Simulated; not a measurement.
## C: 8 runs along one coordinate

System: C (4 atoms in the cell).
Method: DFT LDA, scalar-relativistic, plane waves, PAW, PAW set soft_1, no spin polarisation.

The 8 runs differ only in the geometry, by a shift of atoms along one path in a fixed cell. The shift s is measured from run 5: C2 moves along the Cartesian direction (0.00, 0.00, −1.00), and C1, C3 and C4 with it in fixed proportion. The structure derives from an entry of the Crystallography Open Database.

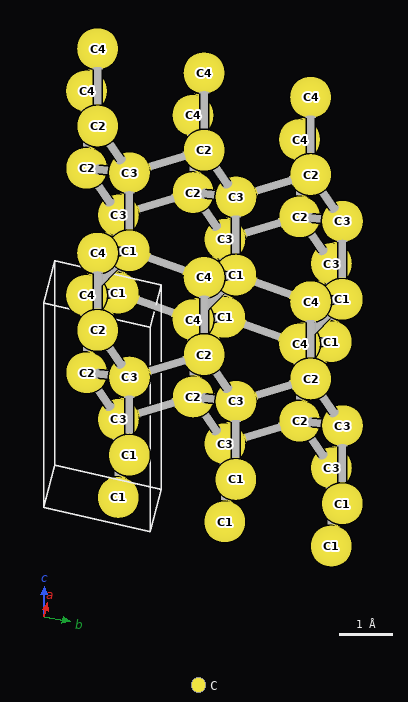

Figure 1. The structure of run 5 (ball-and-stick view of the cell of the calculation, repeated 2 × 3 × 2, seen at an oblique angle; atoms are numbered from 1 in the order of the input).

**Input of run 5**
```yaml
crystal:
  lattice:
    - [2.4831064202, 0.0, 0.0]
    - [-1.2415532101, 2.1504332402, 0.0]
    - [0.0, 0.0, 4.1359115932]
  atoms:
    - { symbol: C, position: [0.328500677, 0.6666666667, 0.0599242148] }
    - { symbol: C, position: [0.671499323, 0.3333333333, 0.5599242148] }
    - { symbol: C, position: [0.3381659897, 0.6666666667, 0.4400757852] }
    - { symbol: C, position: [0.6618340103, 0.3333333333, 0.9400757852] }
basis:
  ecutwfc: 520.0
kpoints:
  mp_grid: { grid: [12, 12, 6] }
hamiltonian:
  xc: lda
  pseudopotentials: { kind: paw, paw: { folder: soft_1 } }
scf:
  occupations: { method: gaussian, width: 0.05 }
output:
  forces: true
  stress: true
  eigenvalues: true
```

Command:
```bash
dft run input.yaml --threads 1 --pin off --max-ram 2048MiB --backend cpu --events-out ev --progress --plain --runs-dir out
```

Lattice vectors (Å) and fractional positions of run 5:
```
   2.483106    0.000000    0.000000
  -1.241553    2.150433    0.000000
   0.000000    0.000000    4.135912
C   0.328501  0.666667  0.059924
C   0.671499  0.333333  0.559924
C   0.338166  0.666667  0.440076
C   0.661834  0.333333  0.940076
```

Run 3 differs from it as follows:
```diff
-    - { symbol: C, position: [0.328500677, 0.6666666667, 0.0599242148] }
-    - { symbol: C, position: [0.671499323, 0.3333333333, 0.5599242148] }
-    - { symbol: C, position: [0.3381659897, 0.6666666667, 0.4400757852] }
-    - { symbol: C, position: [0.6618340103, 0.3333333333, 0.9400757852] }
+    - { symbol: C, position: [0.328500677, 0.6666666667, 0.0657270468] }
+    - { symbol: C, position: [0.671499323, 0.3333333333, 0.5657270468] }
+    - { symbol: C, position: [0.3381659897, 0.6666666667, 0.4342729532] }
+    - { symbol: C, position: [0.6618340103, 0.3333333333, 0.9342729532] }
```

**Results, with one run withheld**

```csv
run,shift s of C2 (Å),"free energy per atom, from the lowest run given (meV)",pressure (GPa),gap on the mesh (eV),force along the path (eV/Å)
1,−0.0600,94.94,2.14,0.88,16.618
2,−0.0480,52.06,0.79,1.43,12.019
3,−0.0240,?,?,?,?
4,−0.0120,0.00,−0.02,3.03,−0.004
5,0.0000,5.20,0.61,3.42,−3.409
6,0.0240,43.91,2.94,3.14,−9.285
7,0.0360,75.54,4.55,2.69,−11.746
8,0.0480,114.06,6.39,1.94,−13.882
```

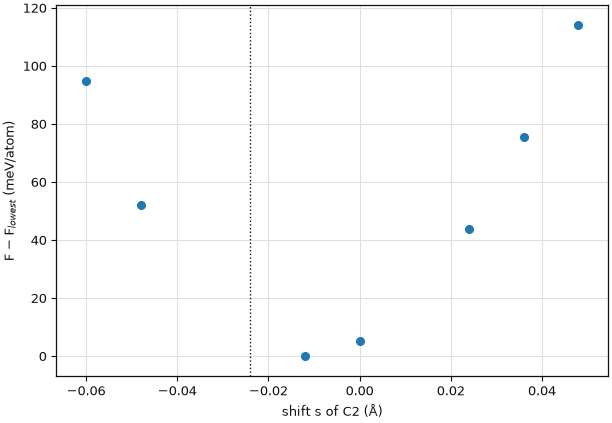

Figure 2. Free energy per atom of the runs given; the dotted line marks run 3.

Fit the runs given and predict run 3.

A cubic polynomial in the coordinate, fitted to the 7 runs given, misses them by at most 0.05 meV per atom. With x = s + 0.0017, it reads F = 3.8728 + 736.39 x + 34233 x² − 89181 x³ (meV per atom). At run 3 it gives 5.46 meV per atom, and the run itself gives 5.48. The slope of the fit gives a force −dF/ds of 3.694 eV/Å along the path (summed over the atoms that move), and the printed forces give 3.705 eV/Å. The fit has its minimum at s = −0.0120 Å. The gap on the mesh lies between 0.88 eV (run 1) and 3.42 eV (run 5); run 3 has 2.51 eV. These are gaps of this functional on this mesh, which can miss the band edges; they aren't the measured gap.

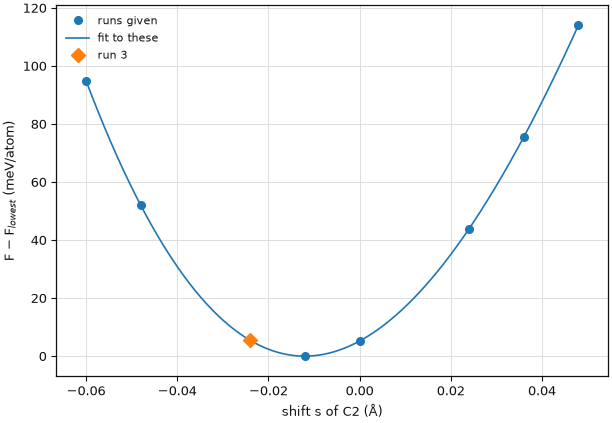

Figure 3. The fit and the withheld run.

**Output, shortened to warnings, some set-up lines, iterations and results (run 3)**
```
Warning: [file] the record states the generating functional pbe (its physics header spells it `PBE`), which answers neither for hamiltonian.xc's functional nor for the lda family's — results may be inconsistent (PPs are generated against a specific XC)
Basis set: ecut = 520 eV, 585 PW (Γ)
Symmetry: 4 space group operations
k-points: 172 of 864 (time reversal used)
Initial density: superposition of atomic densities (chi_scale 0.1, normalization cell)
[...]
SCF iter   1: F=—  HF=-973.318623 eV  |F-HF|=—  |Δ(HF+E_count)|=         —  Δρ=1.46e-1  dr2=3.36e0  ethr=3.10e-3  ⟨swp⟩=5.2  Hψ=11159  notcnv=0
SCF iter   2: F=—  HF=-972.018528 eV  |F-HF|=—  |Δ(HF+E_count)|=    1.30e0  Δρ=5.50e-2  dr2=4.19e-1  ethr=3.10e-3  ⟨swp⟩=2.2  Hψ=5455  notcnv=0
SCF iter   3: F=—  HF=-971.864523 eV  |F-HF|=—  |Δ(HF+E_count)|=   1.54e-1  Δρ=5.76e-3  dr2=2.17e-3  ethr=2.62e-3  ⟨swp⟩=2.6  Hψ=4097  notcnv=0
SCF iter   4: F=—  HF=-971.864668 eV  |F-HF|=—  |Δ(HF+E_count)|=   1.45e-4  Δρ=1.12e-4  dr2=6.09e-7  ethr=1.36e-5  ⟨swp⟩=1.9  Hψ=2770  notcnv=0
SCF iter   5: F=—  HF=-971.864672 eV  |F-HF|=—  |Δ(HF+E_count)|=   4.09e-6  Δρ=3.54e-5  dr2=6.28e-8  ethr=6.25e-10  ⟨swp⟩=7.0  Hψ=11386  notcnv=0
SCF iter   6: F=-971.864672 eV  HF=-971.864672 eV  |F-HF|=4.11e-10  |Δ(HF+E_count)|=   4.10e-9  Δρ=3.28e-6  dr2=9.63e-10  ethr=3.92e-10  ⟨swp⟩=2.7  Hψ=6580  notcnv=0
SCF 1 converged in 6 iterations: F = -971.864672 eV  dr2 = 9.63e-10
SCF converged after 6 iterations
Free energy (F): -971.864672 eV
Harris-Foulkes:  -971.864672 eV  (|F-HF|=4.11e-10)
Internal energy: -971.864672 eV  (E = F + TS)
E sigma→0 (E₀):  -971.864672 eV
Fermi energy:    15.357297 eV
--- Per-component energies (eV) ---
  E_band       = 72.219848
  E_kinetic    = 362.717808
  E_local      = -221.505691  (includes V_loc(G=0)·N_el)
  E_nonlocal   = 96.272864
  E_hartree    = 52.454965
  E_xc         = -190.302997
  E_vxc        = -235.701771  (∫ρ·V_xc dr)
  E_paw        = -370.274806  (= ΣΔE_a)
  E_vpaw       = -34.473167  (= ΣTr[D̂ρ^β])
  E_aug_tail   = 0.000005  (compensation charges beyond the density's cutoff)
  E_ewald      = -701.478149
  E_core_change = 0.251330  (= ΣΔE_core)
  E_smearing   = -0.000000  (= −TS)
  E_closure    = 0.000000  (closes the sum)
  Σ components = -971.864672   (vs F -971.864672, Δ=0.00e0)
--- Forces (eV/Å), atoms counted from 1 ---
  atom   1  C      0.14836456     0.00076911    -0.92625968
  atom   2  C     -0.14836456    -0.00076911    -0.92625968
  atom   3  C     -0.14836456     0.00076911     0.92625968
  atom   4  C      0.14836456    -0.00076911     0.92625968
  max |Σ_I F_I| component: 1.11e-16 eV/Å
--- Stress (GPa, compression-positive) ---
       -0.729190      -0.000000       0.000000
       -0.000000      -0.678215      -0.000000
        0.000000      -0.000000       0.711834
  P = ⅓ Tr σ = -0.2319 GPa (-2.319 kbar)
```

The program warns: the PAW datasets were made with another functional.

Run times: 8 timed runs behind this (LDA single point; inputs of 4 atoms) took 5.6 to 7.6 s of wall time each (median 6.3 s), on one thread of Arm Neoverse V1. The hosts were shared with other jobs. The program was a development build.
